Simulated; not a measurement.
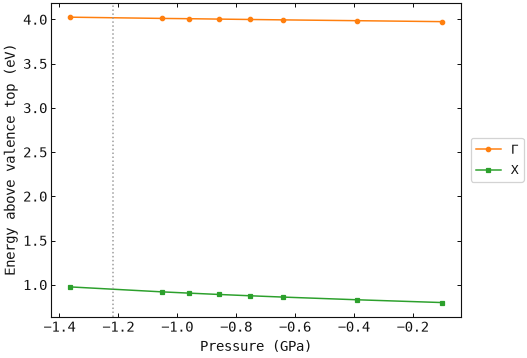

Lowest conduction level at Γ, counted from the valence-band top at R, and the lowest one over the whole k mesh, at X. One run is left out (dotted line).

System: CsCl-type CsAu, space group Pm-3m, 2 atoms in the cell. The cell is scaled uniformly. Computed with an electronic-structure code: PBEsol, built-in PAW set, no spin polarisation, no spin-orbit coupling, 10×10×10 k mesh, 420 eV cutoff, Fermi-Dirac smearing of 0.05 eV.

| pressure | Γ (eV) | X (eV) | volume (Å³/atom) |
| --- | --- | --- | --- |
| −1.4 GPa | 4.03 | 0.98 | 40.92 |
| −1.1 GPa | 4.01 | 0.92 | 39.37 |
| −1.0 GPa | 4.01 | 0.91 | 38.99 |
| −0.9 GPa | 4.00 | 0.89 | 38.60 |
| −0.8 GPa | 4.00 | 0.88 | 38.21 |
| −0.6 GPa | 4.00 | 0.86 | 37.83 |
| −0.4 GPa | 3.99 | 0.83 | 37.06 |
| −0.1 GPa | 3.98 | 0.80 | 36.28 |

> What does the missing run, at −1.2 GPa, give?

Fits through the other points give 4.02 eV at Γ and 0.94 eV at X (straight lines). The run itself gives 4.02 and 0.95 eV, within 0.01 eV of the estimates.

The PAW data sets were made with another functional. Spin-orbit coupling is left out, which matters for Au and Cs. LDA, GGA and most meta-GGA functionals understate gaps.

Cost: 9 timed runs behind this (inputs of 2 atoms) took 5.9 to 16 s of wall time each (median 6.1 s), on one thread of Arm Neoverse V2. Launch command: `dft run input.yaml --threads 1 --pin off --max-ram 3072MiB --backend cpu --events-out ev --progress --plain --runs-dir out`. The hosts were shared, and the program was a development build.
